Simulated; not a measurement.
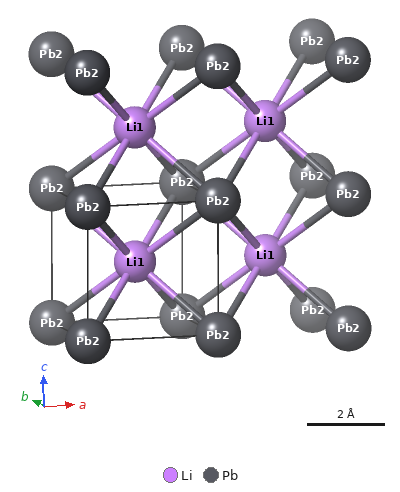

*The structure as given in the input (ball-and-stick view of the cell of the calculation, repeated 2 × 1 × 2, seen slightly off an axis; atoms are numbered from 1 in the order of the input). An atom can appear more than once, as a periodic image.*

## Nudged elastic band of LiPb (part 1 of 2)

- system: LiPb (R-3m, 2 atoms in the cell)
- method: DFT, PBE, all-electron LAPW, scalar-relativistic, no spin polarisation

The structure derives from an entry of the Crystallography Open Database. It belongs to a series of runs on one base structure; here: atoms 1 slide by one cell vector c, LAPW in place of PAW files. Figures and captions count atoms from 1; the log counts them from 0 in places.

Output:
```
Warning: neb: disabling space-group detection — the band's intermediate images generally break the endpoint symmetry, so no spatial operation reduces the k-mesh or symmetrises the density, except that a semilocal band can use its path's symmetry ahead of convergence; time reversal is kept, so that k and −k are solved as one point where they differ and the mesh holds both, and exact exchange and, on two spinor components, a DFT+U term hold to it where the run has them: on two components no moment then forms, and a state that bears one, which a typed moment (crystal.atoms[].spin; refused beside efield: under a hybrid functional) reaches, can lie lower, under hf by electronvolts; crystal.symmetry.detect: false (a key that needs symmetry detection or time reversal refuses this as the deck is read) with time_reversal: false beside it drops time reversal too
Warning: between the path's two end points as given, atom 0 moves 3.542 Å, but a periodic copy of its final position lies 0.000 Å from its initial position (atoms with a nearer copy: 1). The path is placed between the positions as given. If the final geometry was wrapped back into the cell, it goes the long way round and its barrier is wrong: give each position of final_atoms that was wrapped, be it another atom's, in the copy that is meant, in a crystal or on a slab the one nearest to the atom's initial position, of atoms alone in their cell the one beside the others as in crystal.atoms, all in one place with crystal.atoms. If the atom really moves that far, or all atoms stand shifted by as much, ignore this warning
LAPW: plane waves up to 6.517 Å⁻¹, error target 1.0e-3 eV per atom; small_component_spin mean_spin; Li in spheres of 1.249 Å, 3 of its electrons in bands, Dirac shells []; Pb in spheres of 1.718 Å, 36 of its electrons in bands, Dirac shells [] (how accurate: hamiltonian.pseudopotentials.lapw.basis_error, Limitations)
Engine: dft, aarch64-unknown-linux-gnu
Pseudopotentials: kind: all_electron
Pseudopotential: Li, LAPW, valence charge 3, lapw/all_electron/scalar/gaussian/Li, Koelling and Harmon's equation, gaussian nucleus
Pseudopotential: Pb, LAPW, valence charge 36, lapw/all_electron/scalar/gaussian/Pb, Koelling and Harmon's equation, gaussian nucleus
Functional definition: PBE
  parameter kappa = 0.804
  parameter beta = 0.06672455060314922
  exchange = pbe_x(kappa = kappa, mu = beta*pi^2/3)
  correlation = pbe_c(beta = beta)
parallel-image band execution: 3 concurrent image workers
the walk goes on from step 0 on a new basis, cutoff 241.0 eV. Why: the LAPW basis doesn't serve this geometry: the muffin-tin spheres of Li and Pb overlap: the atoms stand 2.646 Å apart, and the radii add up to 2.967 Å
parallel-image band execution: 3 concurrent image workers
NEB image 0
Crystal: 2 atoms, lattice volume = 44.426 Å³
Basis set: ecut = 241.03587459809813 eV, 377 PW (Γ), exchange–correlation at level 2
Bands: 24, of which v1, the nominal top of the filled ones, is band 20 counted from 1 (19 counted from 0)
Symmetry: 1 space group operations
k-points: 112 of 216 (time reversal used)
Non-local potential: Li, projectors of the file, none
Non-local potential: Pb, projectors of the file, none
Initial density: superposition of atomic densities (chi_scale 0.1, normalization cell, long waves kept (reshape's long-wave potential 0.00 eV rms))
Initial wavefunctions: plane waves of lowest kinetic energy (no species holds an atomic orbital)
Functional: x = pbe(κ = 0.804, μ = 0.2195149727645171), c = pbe(β = 0.06672455060314922)
iter 1 solved again at ethr=6.44e-5 eV; its pass at ethr=1.00e-1 eV (dr2=2.51e-2 eV) is discarded
SCF iter   1: F=—  HF=-568271.910305 eV  |F-HF|=—  |Δ(HF+E_count)|=         —  Δρ=6.99e-3  dr2=2.52e-2  ethr=6.44e-5  ⟨swp⟩=3.0  Hψ=17442  notcnv=0
preconditioner: auto → Kerker (q_TF=auto, 2.670 Å⁻¹)  [metal: Δε(μ)=0.068 eV  Ē_g=17.387 eV  σ=0.050 eV  W_gap=0.33  n_scr=18 (ndim 8)  ℏωp=21.6 eV  f_vac=0.000  D(μ)=1.02/eV (n_scr^D=6)]
SCF iter   2: F=—  HF=-568271.866283 eV  |F-HF|=—  |Δ(HF+E_count)|=   4.40e-2  Δρ=3.72e-3  dr2=7.21e-3  ethr=6.44e-5  ⟨swp⟩=2.0  Hψ=7953  notcnv=0
SCF iter   3: F=—  HF=-568271.863650 eV  |F-HF|=—  |Δ(HF+E_count)|=   2.63e-3  Δρ=2.49e-3  dr2=3.46e-3  ethr=1.85e-5  ⟨swp⟩=2.0  Hψ=7472  notcnv=0
SCF iter   4: F=—  HF=-568271.863314 eV  |F-HF|=—  |Δ(HF+E_count)|=   3.36e-4  Δρ=1.25e-3  dr2=9.42e-4  ethr=8.87e-6  ⟨swp⟩=2.0  Hψ=7472  notcnv=0
iter 5 solved again at ethr=1.75e-7 eV; its pass at ethr=2.42e-6 eV (dr2=6.84e-5 eV) is discarded
SCF iter   5: F=—  HF=-568271.863512 eV  |F-HF|=—  |Δ(HF+E_count)|=   1.98e-4  Δρ=3.31e-4  dr2=6.85e-5  ethr=1.75e-7  ⟨swp⟩=2.0  Hψ=12928  notcnv=0
SCF iter   6: F=—  HF=-568271.863516 eV  |F-HF|=—  |Δ(HF+E_count)|=   3.90e-6  Δρ=8.62e-5  dr2=4.70e-6  ethr=1.75e-7  ⟨swp⟩=2.1  Hψ=7481  notcnv=0
SCF iter   7: F=—  HF=-568271.863516 eV  |F-HF|=—  |Δ(HF+E_count)|=   1.86e-7  Δρ=2.73e-5  dr2=7.40e-7  ethr=1.21e-8  ⟨swp⟩=2.9  Hψ=7619  notcnv=0
SCF iter   8: F=-568271.863516 eV  HF=-568271.863516 eV  |F-HF|=3.70e-8  |Δ(HF+E_count)|=   9.17e-8  Δρ=7.87e-6  dr2=6.86e-8  ethr=1.90e-9  ⟨swp⟩=2.0  Hψ=7472  notcnv=0
SCF 1 converged in 8 iterations: F = -568271.863516 eV  dr2 = 6.86e-8
NSCF: frozen V_eff on 112 k-points
NEB image 4
iter 1 solved again at ethr=6.44e-5 eV; its pass at ethr=1.00e-1 eV (dr2=2.51e-2 eV) is discarded
SCF iter   1: F=—  HF=-568271.910305 eV  |F-HF|=—  |Δ(HF+E_count)|=         —  Δρ=6.99e-3  dr2=2.52e-2  ethr=6.44e-5  ⟨swp⟩=3.0  Hψ=17442  notcnv=0
SCF iter   2: F=—  HF=-568271.866283 eV  |F-HF|=—  |Δ(HF+E_count)|=   4.40e-2  Δρ=3.72e-3  dr2=7.21e-3  ethr=6.44e-5  ⟨swp⟩=2.0  Hψ=7953  notcnv=0
SCF iter   3: F=—  HF=-568271.863650 eV  |F-HF|=—  |Δ(HF+E_count)|=   2.63e-3  Δρ=2.49e-3  dr2=3.46e-3  ethr=1.85e-5  ⟨swp⟩=2.0  Hψ=7472  notcnv=0
SCF iter   4: F=—  HF=-568271.863314 eV  |F-HF|=—  |Δ(HF+E_count)|=   3.36e-4  Δρ=1.25e-3  dr2=9.42e-4  ethr=8.87e-6  ⟨swp⟩=2.0  Hψ=7472  notcnv=0
iter 5 solved again at ethr=1.75e-7 eV; its pass at ethr=2.42e-6 eV (dr2=6.84e-5 eV) is discarded
SCF iter   5: F=—  HF=-568271.863512 eV  |F-HF|=—  |Δ(HF+E_count)|=   1.98e-4  Δρ=3.31e-4  dr2=6.85e-5  ethr=1.75e-7  ⟨swp⟩=2.0  Hψ=12928  notcnv=0
SCF iter   6: F=—  HF=-568271.863516 eV  |F-HF|=—  |Δ(HF+E_count)|=   3.90e-6  Δρ=8.62e-5  dr2=4.70e-6  ethr=1.75e-7  ⟨swp⟩=2.1  Hψ=7481  notcnv=0
SCF iter   7: F=—  HF=-568271.863516 eV  |F-HF|=—  |Δ(HF+E_count)|=   1.83e-7  Δρ=2.73e-5  dr2=7.40e-7  ethr=1.21e-8  ⟨swp⟩=2.9  Hψ=7619  notcnv=0
SCF iter   8: F=-568271.863516 eV  HF=-568271.863516 eV  |F-HF|=3.70e-8  |Δ(HF+E_count)|=   9.12e-8  Δρ=7.87e-6  dr2=6.86e-8  ethr=1.90e-9  ⟨swp⟩=2.0  Hψ=7472  notcnv=0
SCF 2 converged in 8 iterations: F = -568271.863516 eV  dr2 = 6.86e-8
[... from here on the iterations of each SCF are left out, up to the last one ...]
NSCF: frozen V_eff on 112 k-points
NEB end point (image 0): max|allowed force component| = 4.296e-13 eV/Å (the criterion of neb.relax_end_points is 1.000e-2)
NEB end point (image 4): max|allowed force component| = 6.016e-13 eV/Å (the criterion of neb.relax_end_points is 1.000e-2)
NEB image 0, for its relaxation
Initial density: handed on by an earlier stage of this run
Initial wavefunctions: those handed on with the density
preconditioner: auto → Kerker (q_TF=auto, 2.670 Å⁻¹)  [metal: Δε(μ)=0.026 eV  Ē_g=17.783 eV  σ=0.050 eV  W_gap=0.13  n_scr=18 (ndim 8)  ℏωp=21.6 eV  f_vac=0.000  D(μ)=1.14/eV (n_scr^D=6)]
SCF 3 converged in 2 iterations: F = -568271.863516 eV  dr2 = 4.49e-8
NEB image 0, for its relaxation
eigensolver tolerance schedule calibrated: the retry pair's looser diagonalisation under-reported the residual by θ = 0.83 (0.13/decade); ethr = c·dr2/N_el runs at the constant in force after the calibration composes with the one it found (an armed cap, an earlier calibration), c = 6.3e-2
SCF 4 converged in 8 iterations: F = -568271.863364 eV  dr2 = 2.53e-11
NEB image 0, for its relaxation
SCF 5 converged in 9 iterations: F = -568271.863364 eV  dr2 = 2.48e-12
NEB image 0, for its relaxation
SCF 6 converged in 8 iterations: F = -568271.863364 eV  dr2 = 4.82e-11
NEB image 0, for its relaxation
SCF 7 converged in 9 iterations: F = -568271.863364 eV  dr2 = 2.33e-12
NEB image 0, for its relaxation
SCF 8 converged in 8 iterations: F = -568271.863383 eV  dr2 = 4.64e-11
NEB image 0, for its relaxation
SCF 9 converged in 9 iterations: F = -568271.863383 eV  dr2 = 2.22e-12
NEB image 0, for its relaxation
SCF 10 converged in 5 iterations: F = -568271.863516 eV  dr2 = 1.05e-8
NEB image 0
SCF 11 converged in 2 iterations: F = -568271.863516 eV  dr2 = 5.49e-9
NSCF: frozen V_eff on 112 k-points
NEB end point (image 0): relaxed in 58 SCF iterations, 0.000000 eV lower, largest move of an atom 0.000 Å; tested for a saddle point, 0 escaped on the way
NEB image 4, for its relaxation
SCF 12 converged in 2 iterations: F = -568271.863516 eV  dr2 = 4.49e-8
NEB image 4, for its relaxation
eigensolver tolerance schedule calibrated: the retry pair's looser diagonalisation under-reported the residual by θ = 0.83 (0.13/decade); ethr = c·dr2/N_el runs at the constant in force after the calibration composes with the one it found (an armed cap, an earlier calibration), c = 6.3e-2
SCF 13 converged in 8 iterations: F = -568271.863364 eV  dr2 = 2.53e-11
NEB image 4, for its relaxation
SCF 14 converged in 9 iterations: F = -568271.863364 eV  dr2 = 2.48e-12
NEB image 4, for its relaxation
SCF 15 converged in 8 iterations: F = -568271.863364 eV  dr2 = 4.84e-11
NEB image 4, for its relaxation
SCF 16 converged in 9 iterations: F = -568271.863364 eV  dr2 = 2.33e-12
NEB image 4, for its relaxation
SCF 17 converged in 8 iterations: F = -568271.863383 eV  dr2 = 4.62e-11
NEB image 4, for its relaxation
SCF 18 converged in 9 iterations: F = -568271.863383 eV  dr2 = 2.22e-12
NEB image 4, for its relaxation
SCF 19 converged in 5 iterations: F = -568271.863516 eV  dr2 = 1.05e-8
NEB image 4
SCF 20 converged in 2 iterations: F = -568271.863516 eV  dr2 = 5.49e-9
NSCF: frozen V_eff on 112 k-points
NEB end point (image 4): relaxed in 58 SCF iterations, 0.000000 eV lower, largest move of an atom 0.000 Å; tested for a saddle point, 0 escaped on the way
NEB image 1
Symmetry: 2 space group operations
k-points: 68 of 216 (time reversal used)
preconditioner: auto → Resta (q_TF=auto, 2.670 Å⁻¹)  ε∞=2.5  [insulator: Δε(μ)=0.122 eV  Ē_g=17.568 eV  σ=0.050 eV  W_gap=0.54  n_scr=18 (ndim 8)  ℏωp=21.6 eV  f_vac=0.000  D(μ)=0.56/eV (n_scr^D=0)  ε∞_Penn≈2.5]
preconditioner: auto → Kerker (q_TF=auto, 2.670 Å⁻¹)  [metal: Δε(μ)=0.110 eV  Ē_g=17.919 eV  σ=0.050 eV  W_gap=0.49  n_scr=18 (ndim 8)  ℏωp=21.6 eV  f_vac=0.008  D(μ)=0.58/eV (n_scr^D=0)]
the basis was enlarged: its passes take 59.2 KiB over the memory plan, 1 of 1 planned eigensolver slots
SCF 21 converged in 9 iterations: F = -568271.362661 eV  dr2 = 9.65e-8
NEB image 2
preconditioner: auto → LDOS  [metal: Δε(μ)=0.007 eV  Ē_g=17.844 eV  σ=0.050 eV  W_gap=0.03  n_scr=18 (ndim 8)  ℏωp=21.6 eV  f_vac=0.011  D(μ)=0.97/eV (n_scr^D=6)  β→1.0]
the basis was enlarged: its passes take 74.2 KiB over the memory plan, 1 of 1 planned eigensolver slots
SCF 22 converged in 8 iterations: F = -568270.761311 eV  dr2 = 5.74e-9
NEB image 3
the basis was enlarged: its passes take 59.2 KiB over the memory plan, 2 of 2 planned eigensolver slots
SCF 23 converged in 9 iterations: F = -568271.362661 eV  dr2 = 9.65e-8
NEB iter   1: max|band force component| = 4.577e-2 eV/Å  barrier→ = 1.1022 eV  barrier← = 1.1022 eV  CI = image 2  Δτ_max = 0.0000 Å  (46 SCF iters)
NEB image 1
preconditioner: auto → Resta (q_TF=auto, 2.670 Å⁻¹)  ε∞=2.4  [insulator: Δε(μ)=0.123 eV  Ē_g=17.919 eV  σ=0.050 eV  W_gap=0.52  n_scr=18 (ndim 8)  ℏωp=21.6 eV  f_vac=0.059  D(μ)=0.55/eV (n_scr^D=0)  ε∞_Penn≈2.4]
SCF 24 converged in 2 iterations: F = -568271.362663 eV  dr2 = 3.17e-8
NEB image 2
preconditioner: auto → LDOS  [metal: Δε(μ)=0.033 eV  Ē_g=18.150 eV  σ=0.050 eV  W_gap=0.16  n_scr=18 (ndim 8)  ℏωp=21.6 eV  f_vac=0.125  D(μ)=1.05/eV (n_scr^D=6)  β→1.0]
SCF 25 converged in 2 iterations: F = -568270.761311 eV  dr2 = 2.63e-10
NEB image 3
SCF 26 converged in 2 iterations: F = -568271.362663 eV  dr2 = 3.17e-8
NEB image 1
NSCF: frozen V_eff on 112 k-points
NEB image 3
NSCF: frozen V_eff on 112 k-points
NEB image 2
NSCF: frozen V_eff on 112 k-points
the band table was solved once a step of the walk had ended and its energy, with any forces and stress, was formed, with the checks that follow a solve (18753 applications of the Hamiltonian). They found nothing against the state; the energy, forces and stress were not computed again (output.eigenvalues in the input reference)
NEB image 2, as the band closes
SCF 27 converged in 3 iterations: F = -568270.761311 eV  dr2 = 3.92e-11
NEB point 1 about image 2
preconditioner: auto → LDOS  [metal: Δε(μ)=0.032 eV  Ē_g=18.146 eV  σ=0.050 eV  W_gap=0.16  n_scr=18 (ndim 8)  ℏωp=21.6 eV  f_vac=0.125  D(μ)=1.04/eV (n_scr^D=6)  β→1.0]
SCF 28 converged in 6 iterations: F = -568270.767878 eV  dr2 = 1.45e-10
NEB point 2 about image 2
SCF 29 converged in 6 iterations: F = -568270.767878 eV  dr2 = 1.45e-10
NEB point 3 about image 2
preconditioner: auto → LDOS  [metal: Δε(μ)=0.031 eV  Ē_g=18.151 eV  σ=0.050 eV  W_gap=0.15  n_scr=18 (ndim 8)  ℏωp=21.6 eV  f_vac=0.124  D(μ)=1.06/eV (n_scr^D=6)  β→1.0]
SCF 30 converged in 7 iterations: F = -568270.740155 eV  dr2 = 1.16e-9
NEB point 4 about image 2
the walk goes on from step 1 on a new basis, cutoff 260.9 eV. Why: the LAPW basis doesn't serve this geometry: the muffin-tin spheres of Li and Pb overlap: the atoms stand 2.414 Å apart, and the radii add up to 2.419 Å
parallel-image band execution: 3 concurrent image workers
NEB end point (image 0): relaxed in 58 SCF iterations, 0.000000 eV lower, largest move of an atom 0.000 Å; tested for a saddle point, 0 escaped on the way
NEB end point (image 4): relaxed in 58 SCF iterations, 0.000000 eV lower, largest move of an atom 0.000 Å; tested for a saddle point, 0 escaped on the way
NEB image 0
Basis set: ecut = 260.89256348624144 eV, 443 PW (Γ), exchange–correlation at level 2
Initial density: read from a saved state, or passed on in memory by an earlier SCF of this step, an earlier step, the calling program or the single point that the run made first
the basis was enlarged: its passes take 3.3 MiB over the memory plan, 4 of 4 planned eigensolver slots
preconditioner: auto → Kerker (q_TF=auto, 2.670 Å⁻¹)  [metal: Δε(μ)=0.032 eV  Ē_g=17.753 eV  σ=0.050 eV  W_gap=0.16  n_scr=18 (ndim 8)  ℏωp=21.6 eV  f_vac=0.000  D(μ)=1.13/eV (n_scr^D=6)]
SCF 31 converged in 7 iterations: F = -568271.863504 eV  dr2 = 1.12e-8
NSCF: frozen V_eff on 112 k-points
the basis was enlarged: its passes take 3.6 MiB over the memory plan, 4 of 4 planned eigensolver slots
```

Timing: the run behind this (2 atoms in its input) took 7.5 min of wall time on 4 threads of Arm Neoverse V1, with a peak memory of 1.3 GiB. Launch command: `dft run input.yaml --threads 4 --pin off --max-ram 4096MiB --backend cpu --events-out ev --progress --plain --runs-dir out`. The host was shared, and the program was a development build.
